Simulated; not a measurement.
ZrB: several calculations on one system

**1. Relaxation**

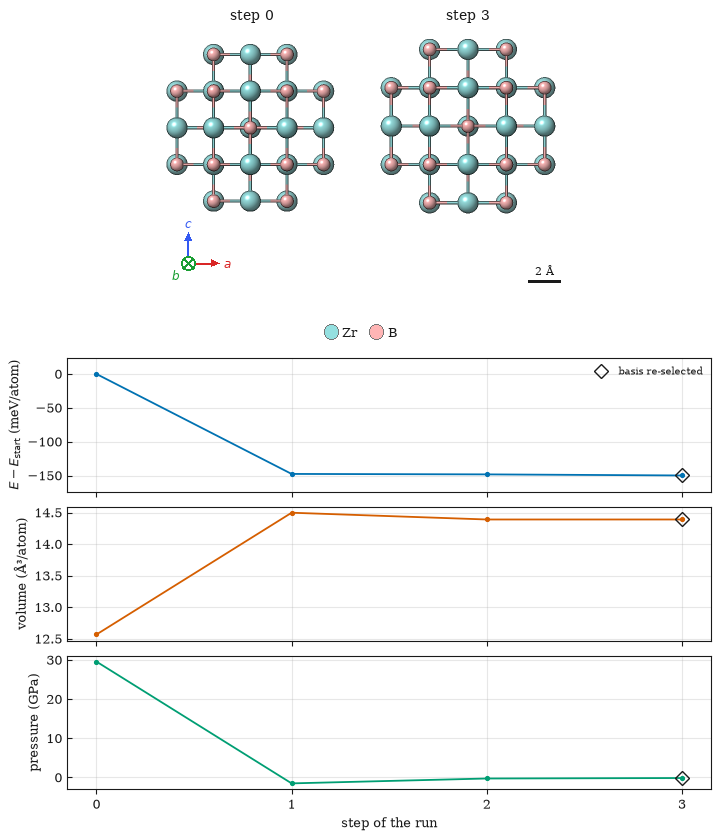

First and last geometry of a relaxation of solid ZrB (set up in Fm-3m) (coarse preliminary run), with the history of the run. The picture is a ball-and-stick view of the conventional cell (4 times the calculation's cell), seen along the b axis. Lengths and directions refer to the drawn axes.

Method: DFT PBEsol, scalar-relativistic, plane waves, PAW.

Input
```yaml
crystal:
  lattice:
    - [0.0, 2.325, 2.325]
    - [2.325, 0.0, 2.325]
    - [2.325, 2.325, 0.0]
  atoms:
    - { symbol: Zr, position: [0.0, 0.0, 0.0] }
    - { symbol: B, position: [0.5, 0.5, 0.5] }
basis:
  ecutwfc: 420
kpoints:
  mp_grid: { grid: [8, 8, 8] }
hamiltonian:
  xc: pbesol
scf:
  occupations: { method: gaussian, width: 0.1 }
output:
  forces: true
  stress: true
  eigenvalues: true
relax:
  adjacent_minimum: "off"
  f_tol: 0.05
  max_steps: 80
  cell: { stress_tol: 0.5 }
```

Command:
```bash
dft run input.yaml --threads 4 --pin off --max-ram 9216MiB --backend cpu --events-out ev --progress --plain --runs-dir out
```

**What do the curves and the structures tell?**

It converged. The atoms keep their places relative to the cell (all moves are under 0.005 Å). Cell: a = b = c 4.650 → 4.865 Å (+4.6 %). Volume +14.5 %. Near-neighbour distances that change, for instance: Zr1–Zr1 3.288 → 3.440 Å, Zr1–B2 2.325 → 2.432 Å. The space group stays Fm-3m (No. 225). After 2 accepted moves (3 points after the start) the energy has fallen by 150 meV per atom. All forces vanish by symmetry, so only the cell relaxes. The pressure goes from 29.58 to −0.14 GPa. The SCF was repeated once at an unchanged geometry on a basis and grid sized afresh for the cell, which shifted the energy by 1.6 meV per atom at most. The run took 1.3 s on 4 threads of AMD EPYC 7R43 64-Core Processor (Zen 3), with other jobs on the host, peak memory 0.36 GiB.

| step | E − E(0), meV/atom | pressure, GPa | volume, Å³/atom | note |
| --- | --- | --- | --- | --- |
| 0 | 0.00 | 29.58 | 12.568 |  |
| 1 | -147.62 | -1.51 | 14.497 |  |
| 2 | -148.27 | -0.26 | 14.390 |  |
| 3 | -149.89 | -0.14 | 14.390 | same geometry, new basis |

**2. Dynamics**

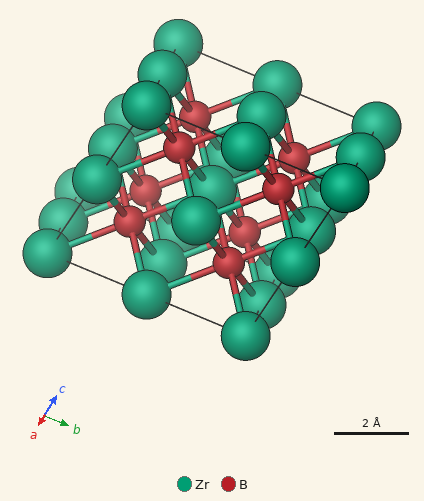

Starting frame of a dynamics run of a 16-atom cell of ZrB (set up in Fm-3m). The picture is a ball-and-stick view of the reduced simulation cell, seen from a free direction. Bonds to atoms that aren't drawn are left out. Lengths and directions refer to the drawn axes.

The calculation used an electronic-structure code, DFT PBEsol, scalar-relativistic, plane waves, PAW.

Input file:
```yaml
crystal:
  lattice:
    - [-4.8783587298, 4.8783587298, 0.0]
    - [-4.8783587298, 0.0, 4.8783587298]
    - [0.0, 4.8783587298, 4.8783587298]
  atoms:
    - { symbol: Zr, position: [0.5, 0.5, 0.0] }
    - { symbol: Zr, position: [0.0, 0.5, 0.0] }
    - { symbol: Zr, position: [0.5, 0.0, 0.0] }
    - { symbol: Zr, position: [0.5, 0.5, 0.5] }
    - { symbol: Zr, position: [0.0, 0.0, 0.0] }
    - { symbol: Zr, position: [0.0, 0.5, 0.5] }
    - { symbol: Zr, position: [0.5, 0.0, 0.5] }
    - { symbol: Zr, position: [0.0, 0.0, 0.5] }
    - { symbol: B, position: [0.75, 0.75, 0.75] }
    - { symbol: B, position: [0.25, 0.75, 0.75] }
    - { symbol: B, position: [0.75, 0.25, 0.75] }
    - { symbol: B, position: [0.75, 0.75, 0.25] }
    - { symbol: B, position: [0.25, 0.25, 0.75] }
    - { symbol: B, position: [0.25, 0.75, 0.25] }
    - { symbol: B, position: [0.75, 0.25, 0.25] }
    - { symbol: B, position: [0.25, 0.25, 0.25] }
basis:
  ecutwfc: 420
kpoints:
  mp_grid: { grid: [4, 4, 4], shift: [0.5, 0.5, 0.5] }
hamiltonian:
  xc: pbesol
scf:
  occupations: { method: fermi_dirac, width: 0.0517 }
  lower_state_search: "off"
  convergence: { dr2_threshold: 1.0e-07 }
output:
  forces: true
  stress: true
md:
  timestep: 1.5
  n_steps: 55
  ensemble: nvt_langevin
  temperature: 600.0
  initial_velocities: maxwell_boltzmann
  seed: 46927
  friction: 0.02
```

Launched with:
```bash
dft run input.yaml --threads 4 --pin off --max-ram 9216MiB --backend cpu --events-out ev --progress --plain --runs-dir out
```

Question: What does the trajectory do?

Answer: Over the second half the temperature averages 451 K (spread ±92 K). The potential energy still changes at the end, so equilibrium isn't shown. The potential energy in the second half lies on average 65.3 meV per atom above the first frame. The mean pressure there is 0.2 GPa. In the second half of the run the atoms are, in the root-mean-square, this far from where they began (common drift taken out): B 0.15 Å, Zr 0.09 Å. The run lasts only 82 fs, too short to tell vibration from diffusion.

Along the run (each row but the first and the last is the mean over the interval that it begins):

| time (fs) | potential energy (meV/atom) | T (K) | p (GPa) |
| --- | --- | --- | --- |
| 0.0 | 0.0 | 562 | -1.1 |
| 13.5 | 51.0 | 306 | -0.1 |
| 27.0 | 44.3 | 483 | -0.1 |
| 40.5 | 65.7 | 351 | 0.2 |
| 54.0 | 72.2 | 473 | 0.4 |
| 67.5 | 58.6 | 522 | 0.1 |
| 81.0 | 56.4 | 503 | 0.1 |

The paths of the atoms, magnified 3 times:

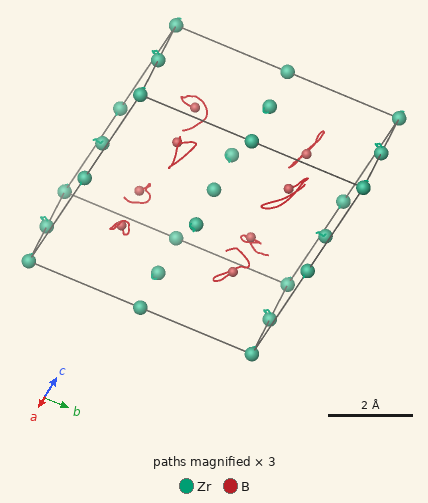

Cost: 7 min on 4 threads of AMD EPYC 7R43 64-Core Processor (Zen 3) (shared host), peak memory 1.3 GiB.

**3. Dynamics**

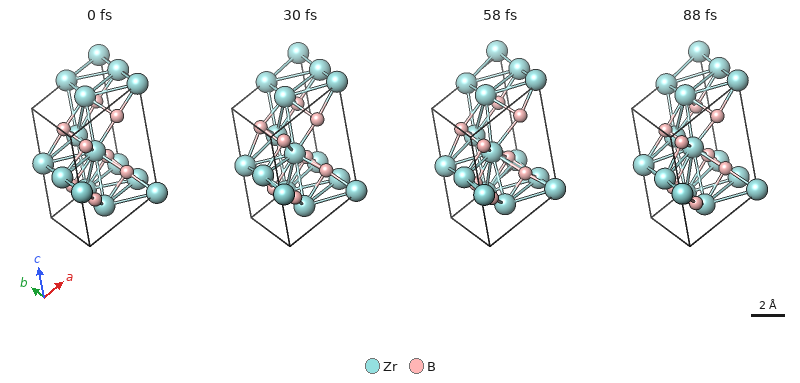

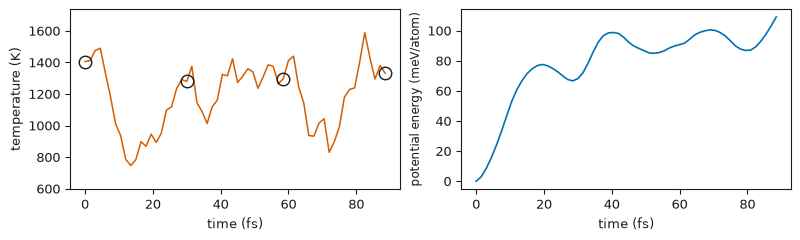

A Born-Oppenheimer molecular dynamics run of a 16-atom cell of ZrB, 88 fs long. It starts from the last geometry of an earlier run, with fresh velocities. Frames and the history of the run. A ball-and-stick model of the reduced simulation cell, seen slightly off an axis. Bonds to atoms that aren't drawn are left out. Lengths and directions refer to the drawn axes.

Method: DFT PBEsol, scalar-relativistic, plane waves, PAW. Set-up: plane-wave cutoff 420 eV; k-point mesh 4 × 4 × 4; Fermi-Dirac smearing 0.129 eV; volume 1.04 times that of the reference cell; Langevin thermostat (NVT); set temperature 1500 K; time step 1.5 fs; friction 0.02 per fs.

Question: Describe the run.

Answer: In the second half of the run the atoms are, in the root-mean-square, this far from where they began (common drift taken out): B 0.22 Å, Zr 0.20 Å. The run lasts only 88 fs, too short to tell vibration from diffusion. Over the second half the temperature averages 1238 K (spread ±183 K). The potential energy in the second half lies on average 92.8 meV per atom above the first frame. The mean pressure there is −1.5 GPa.
